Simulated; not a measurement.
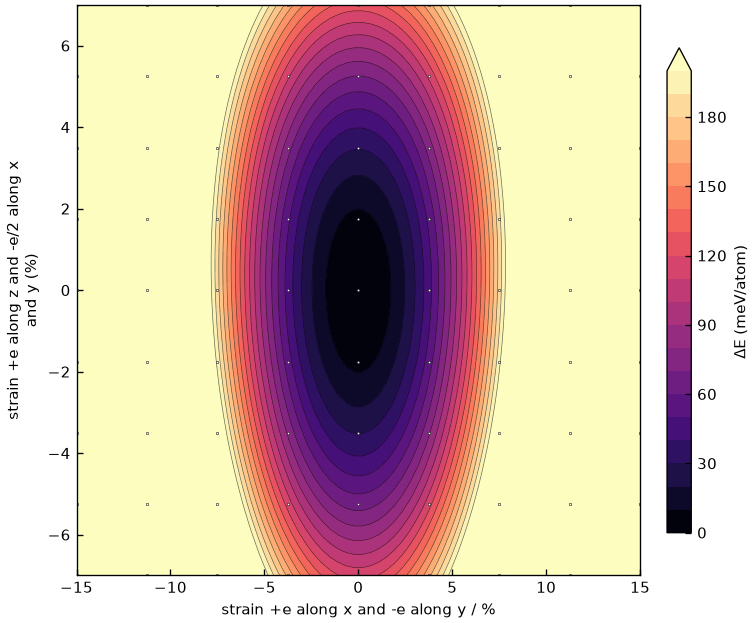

C (Fd-3m, No. 227; 2 atoms in the cell). The energy is mapped over two homogeneous strains (x, y and z along the cube axes). The first coordinate is: strain +e along x and -e along y; the second: strain +e along z and -e/2 along x and y. Nothing is relaxed (symmetry fixes all fractional coordinates). The scan uses a 9 × 9 grid; 45 points were computed and 36 follow by symmetry. Points are written as (first, second). Energies are in meV/atom, from the lowest grid point. The band gap closes in part of the range. All numbers below come from DFT LDA, scalar-relativistic, plane waves, PAW. Settings: cutoff 520 eV, k-mesh 12×12×12, gaussian smearing 0.05 eV, no spin polarisation.

The picture shows filled contours, dots at the grid points, one colour for all values above the top of the scale. Between grid points the surface is interpolated.

Question: Where is the minimum, and how stiff is the crystal against these two strains (in GPa)?

Answer: The interpolated minimum is at 0.0 % and 0.0 %. Divided by the cell volume of 11.0 Å³, the second derivatives of the energy there are about 1900 GPa along the first strain and 1400 GPa along the second, with a cross term of about 0 GPa (clamped ions). Round the minimum the two coordinates are nearly uncoupled.

PAW datasets: the set soft_1.

Run time: the run behind this (2 atoms in its input) needed 86 s of wall time on one thread of Arm Neoverse V2. The command was `dft run input.yaml --threads 1 --pin off --max-ram 2048MiB --backend cpu --events-out ev --progress --plain --runs-dir out`. The host was shared, and the program was a development build.
